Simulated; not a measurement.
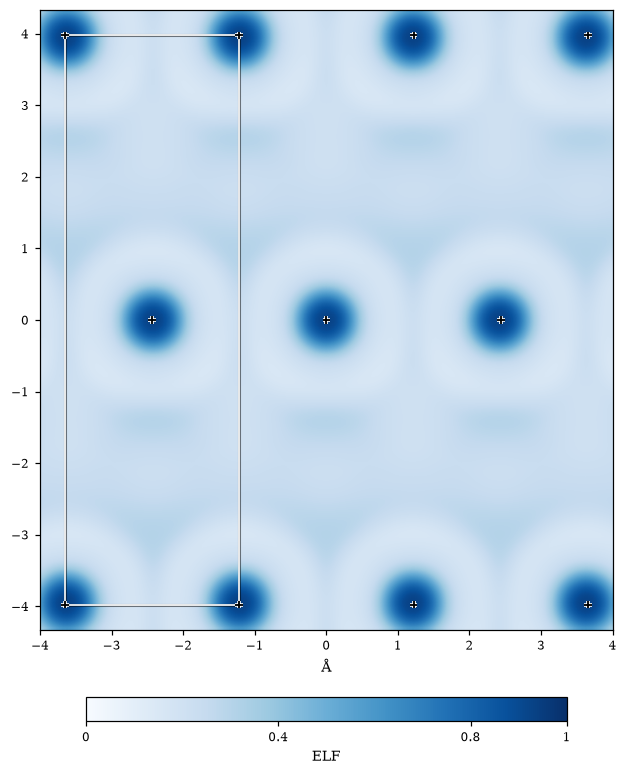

The electron localisation function on a plane through atoms (crosses mark nuclei in the plane).

Computed with an electronic-structure code, Kohn-Sham DFT of a periodic cell, PBEsol, built-in PAW.

Candidates:
A. Cu, a = 2.44 Å, b = 7.95 Å, c = 2.48 Å, α = 90.00°, β = 90.00°, γ = 90.00°. Space group Cmcm; a cell that goes back to a database of computed crystals (as listed there, or changed since), not necessarily the ambient phase.
B. Ti, a = 4.05 Å, b = 4.05 Å, c = 4.05 Å, α = 90.00°, β = 90.00°, γ = 90.00°. Space group Fm-3m.

Which system is this?

Answer. Candidate A: Cu on the (001) plane of the conventional cell, which holds Cu. Cu–Cu (2.44 Å): the ELF is about 0.20 at the midpoint: no localised pair shows between them.

Wall time of the runs: PBEsol cell relaxation, 1.5 s; PBEsol band structure (2 atoms), 2 s. They ran on 2 threads of Arm Neoverse V2. This isn't a like-for-like benchmark. The hosts were shared with other jobs. The program was a development build.
